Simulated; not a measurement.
Take the following structure.

```yaml
crystal:
  lattice:
    - [6.96000, 0.00000, 0.00000]
    - [0.00000, 4.11000, 0.00000]
    - [0.00000, 0.00000, 5.40000]
  atoms:
    - { symbol: Ni, position: [0.04000, 0.25000, 0.63000] }
    - { symbol: Ni, position: [0.46000, 0.75000, 0.13000] }
    - { symbol: Ni, position: [0.54000, 0.25000, 0.87000] }
    - { symbol: Ni, position: [0.96000, 0.75000, 0.37000] }
    - { symbol: Tm, position: [0.17700, 0.25000, 0.13400] }
    - { symbol: Tm, position: [0.32300, 0.75000, 0.63400] }
    - { symbol: Tm, position: [0.67700, 0.25000, 0.36600] }
    - { symbol: Tm, position: [0.82300, 0.75000, 0.86600] }
```

Summarise the structure in words.

Answer. Its composition is TmNi. It takes space group Pnma (No. 62) on a primitive orthorhombic lattice. Content of the cell: 4 Tm, 4 Ni (Z = 4). Ni bonds to seven Tm and two Ni (2.84 to 2.90 Å to Tm, 2.55 Å to Ni). The Tm atoms are each bonded to seven Ni at 2.84 to 2.90 Å. The bonds build a three-dimensional framework.

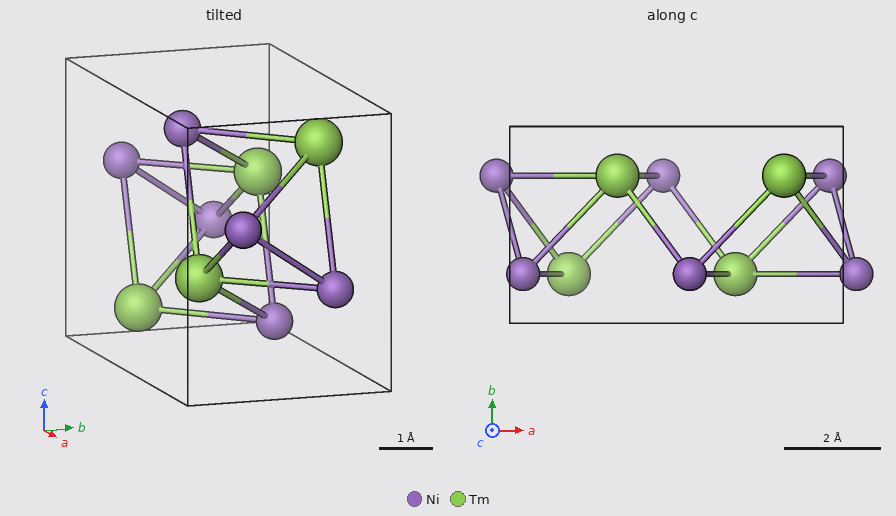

Crystal structure, ball-and-stick style, seen slightly off an axis and along the c axis. The wireframe shows the conventional unit cell. Some atoms of the next cells are drawn as well.

The structure comes from a structure as deposited in the Crystallography Open Database. Earlier steps of the study may have refined or changed the cell and positions. It was the input of a calculation with the program.

Timing: the run behind this (8 atoms in its input) took 10 min of wall time on 2 threads (processor not recorded). The program was a development build.
